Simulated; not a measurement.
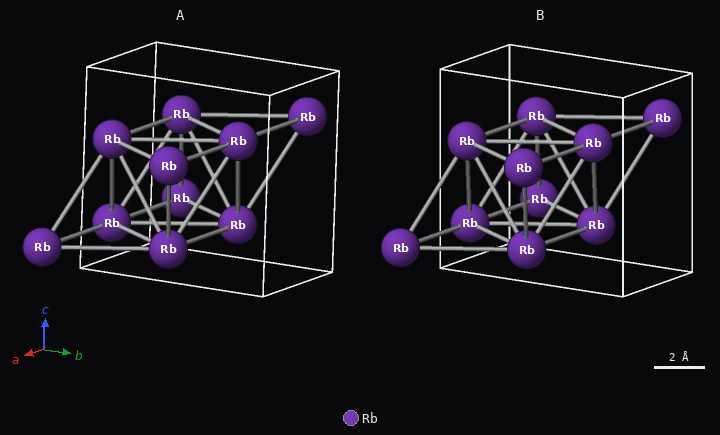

Two geometries of crystalline Rb (set up in Cmcm): one is the relaxed structure, the other was perturbed away from it. A ball-and-stick model of the cell of the calculation, repeated 2 × 1 × 1 with one cell outlined, seen from a free direction.

Level of theory: DFT PBE, scalar-relativistic, plane waves, PAW. Settings: plane-wave cutoff 420 eV; k-point mesh 8 × 6 × 6; occupations gaussian; smearing width 0.1 eV; no spin polarisation.

Question: Which is the distorted one, and what does the distortion cost?

Answer: Structure A is the perturbed one. Shear of c along a, −6.0 %, is applied. The cell is then held and the atoms relaxed. The energy changes by less than 1 meV per atom. It is metallic before and after. The drawn cell changes at constant volume: a unchanged at 5.027 Å, b unchanged at 8.806 Å, c 8.210 → 8.224 Å (+0.2 %), β 90.0° → 93.4°. The atoms keep their places relative to the cell (all moves are under 0.005 Å). Near-neighbour distances before and after: Rb–Rb 5.049 → 4.931 to 5.176 Å, Rb–Rb 5.012 → 5.018 Å. The space group (tolerance 0.01 Å) goes from Cmcm (No. 63) to C2/c (No. 15).

Wall time of the runs with 4 atoms in the input, where recorded: PBE single point, 29 s; PBE relaxation, 73 s. They ran on one thread (processor not recorded). This isn't a like-for-like benchmark. The program was a development build.
